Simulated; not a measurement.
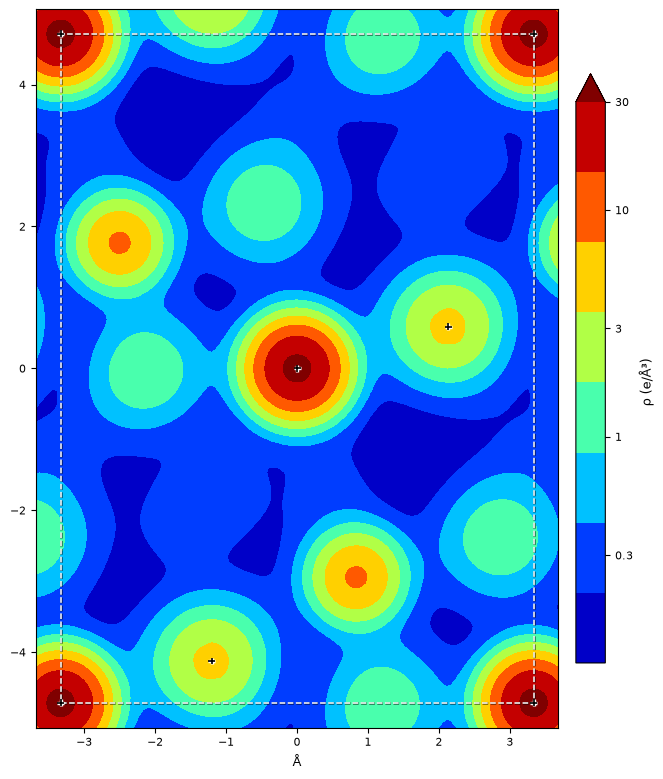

The valence charge density (pseudo) on a plane through atoms (crosses mark nuclei in the plane).

Theory: DFT PBE, scalar-relativistic, plane waves, PAW.

Candidates:
A. C, a = 2.47 Å, b = 2.47 Å, c = 25.73 Å, α = 90.00°, β = 90.00°, γ = 120.00°. Space group R-3m; a structure from a database of computed crystals, not necessarily the ambient phase.
B. Hf$_{3}$N$_{4}$, a = 6.67 Å, b = 6.67 Å, c = 6.67 Å, α = 90.00°, β = 90.00°, γ = 90.00°. Space group I-43d; changed on purpose from its base cell (volume × 0.97, shape and atoms relaxed); computed pressure about 7 GPa in this cell.
C. Ge$_{10}$BSe$_{20}$ (cell with a defect), a = 9.70 Å, b = 10.72 Å, c = 10.72 Å, α = 78.17°, β = 63.08°, γ = 63.08°. The program warned that a starting moment wasn't kept; spin-polarised, but the moments vanished.

> Which candidate gave the map?

Candidate B: Hf$_{3}$N$_{4}$ on the (110) plane of the conventional cell, which holds Hf and N. Hf–N (2.21 Å): ρ at the midpoint is about 0.61 e/Å³.

Wall time of the runs, where recorded: PBE relaxation (14 atoms), 58 s on 4 threads of Intel Xeon at 2.5 GHz (Skylake/Cascade Lake); PBE cell relaxation (4 atoms), 5.5 min on one thread of Arm Neoverse V2. Each time covers all that its run computed. The hosts were shared, so the times are rough. The program was a development build.
